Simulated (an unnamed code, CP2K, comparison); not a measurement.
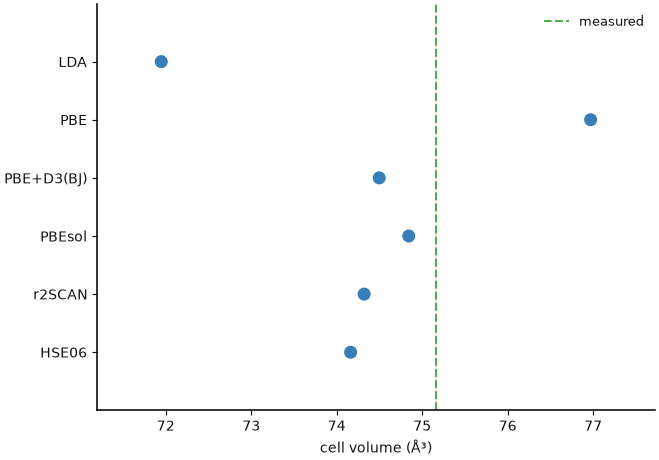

The plot gives the computed volume of the conventional cell by several levels of theory beside the measured value for MgO (rock salt), space group Fm-3m (No. 225).

Method: density functional and related methods for the ideal system with static nuclei, beside a published experiment (unnamed code).

The measurement: powder XRD, Rietveld refinement; 96% commercial powder.

Settings: LDA: 420 eV, k mesh 10×10×10, own relaxed cell; PBE: 420 eV, k mesh 10×10×10, own relaxed cell; PBE+D3(BJ): 420 eV, k mesh 10×10×10, own relaxed cell; PBEsol: 420 eV, k mesh 12×12×12, own relaxed cell; r2SCAN: 500 eV, k mesh 10×10×10, own relaxed cell; HSE06: 420 eV, k mesh 6×6×6, own relaxed cell.

> What is the measured value?

The measured value is 75.16 ± 0.01 Å³.

> Which level comes nearest, and how far is each from the measurement?

Nearest: PBEsol. From nearest to farthest: PBEsol 74.84 (−0.4 %); PBE+D3(BJ) 74.50 (−0.9 %); r2SCAN 74.32 (−1.1 %); HSE06 74.16 (−1.3 %); PBE 76.97 (+2.4 %); LDA 71.95 (−4.3 %) (values in Å³).

Caveats: about the measurement: 96% commercial powder containing about 2.2 wt% CaCO3 second phase; modest Rietveld fit quality; about the measurement and the calculation: same conventional cubic cell volume with four formula units, measured against static nuclei; runs made as convergence tests (coarser mesh, lower cutoff, thinner slab) are left out here.

Notes kept with the whole set of runs made for this paper; some concern runs or levels that aren't shown here:
- Levels with a program named in square brackets are cheap methods (force fields, semi-empirical and tight-binding models, small bases), run as shipped; force fields were fitted by their makers to measured properties of such substances, so their agreement is no prediction.
- The PBE, cutoff lowered to 240 eV run 'relax cell and atoms' ended as not converged.
- The levels marked 'coarse k mesh' or 'cutoff lowered' are unconverged on purpose, to show what the saving costs.
- The runs used are flagged as follows: the settings of the expansion run are coarse (PBEsol expansion on 12×12×12).
- A check of the database entry that serves as start cell says: about 0.1 % long. It is no reference to that extent; relaxed levels don't depend on it.
- Finished on this crystal but giving none of the quantities compared: G0W0 on PBE, dielectric-dependent PBE0, LC-wPBE, r2SCANh, Hartree-Fock.

The computed values:

```
    source  cell volume (Å³)
       LDA             71.95
       PBE             76.97
PBE+D3(BJ)             74.50
    PBEsol             74.84
    r2SCAN             74.32
     HSE06             74.16
  measured             75.16
```

Timing, on 1 to 4 threads of various Arm Neoverse and Intel Xeon processors (where recorded): LDA single point in the unnamed code (2 atoms), 0.45 s on one thread; PBE single point in the unnamed code (8 runs, 2 atoms), 0.67 to 0.96 s each on 1 to 2 threads; PBE cell relaxation in the unnamed code (4 runs, 2 atoms), 0.94 to 7.2 s each on one thread; r2SCAN cell relaxation in the unnamed code (2 runs, 2 atoms), 5 to 6.2 s each on one thread; HSE06 cell relaxation in the unnamed code (2 runs, 2 atoms), 3.8 to 13 s each on 4 threads; PBEsol phonon run in the unnamed code, 13 min on 4 threads. This isn't a like-for-like benchmark. Some hosts were shared, and the unnamed code was a development build.
